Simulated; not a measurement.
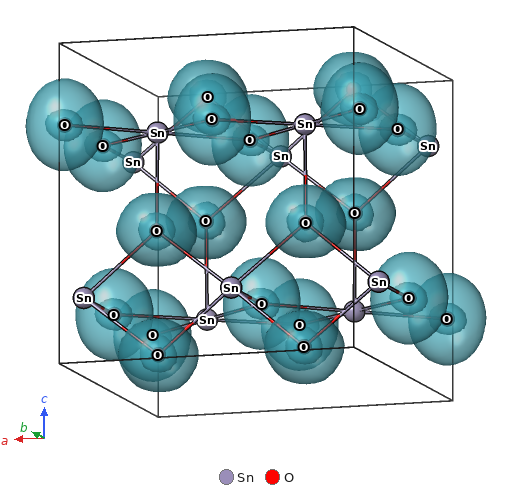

The picture shows: SnO2. Isosurface of the electron localisation function at 0.7 (cyan), seen at an oblique angle. Core shells and regions of very low density are left out. Sticks mark near contacts.

Space group Imma; a cell that goes back to a database of computed crystals (as listed there, or changed since), not necessarily the ambient phase; computed pressure about −7 GPa in this cell.

Level of theory: Kohn-Sham DFT of a periodic cell, PBEsol, built-in PAW.

```
Sn O
1.0
     6.49779    0.00000    0.00000
     0.00000    6.82894    0.00000
     0.00000    0.00000    6.82804
Sn O
8 16
Direct
  0.75000 0.25000 0.25000
  0.25000 0.75000 0.75000
  0.25000 0.25000 0.25000
  0.75000 0.75000 0.75000
  0.00000 0.25000 0.75360
  0.50000 0.75000 0.25360
  0.00000 0.75000 0.24640
  0.50000 0.25000 0.74640
  0.24728 0.25000 0.55650
  0.74728 0.75000 0.05650
  0.25272 0.75000 0.05650
  0.75272 0.25000 0.55650
  0.00000 0.05649 0.24594
  0.50000 0.55649 0.74594
  0.00000 0.44350 0.24594
  0.50000 0.94350 0.74594
  0.50000 0.05650 0.25406
  0.00000 0.55649 0.75406
  0.24728 0.75000 0.44350
  0.74728 0.25000 0.94350
  0.50000 0.44351 0.25406
  0.00000 0.94350 0.75406
  0.25272 0.25000 0.94350
  0.75272 0.75000 0.44350
```

Question: Where are the electrons localised?

Answer: The ELF exceeds this value in 16 regions wrapped around O (the valence shell of each), counted in one cell of 24 atoms. Regions shared between cells count once. Profiles from the grid: Sn–O (2.09 Å): the ELF peaks at about 0.80 in the valence shell of O, 0.6 Å from its nucleus, and is about 0.25 at the midpoint (no localised pair shows between them).

Run time: the PBEsol single point behind this (12 atoms in its input) took 12 s on 4 threads of Arm Neoverse V1, with a peak memory of 0.73 GiB. Launch command: `dft run input.yaml --threads 4 --pin off --max-ram 11264MiB --backend cpu --events-out ev --progress --plain --runs-dir out`. The host was shared, so the time is rough. The program was a development build.
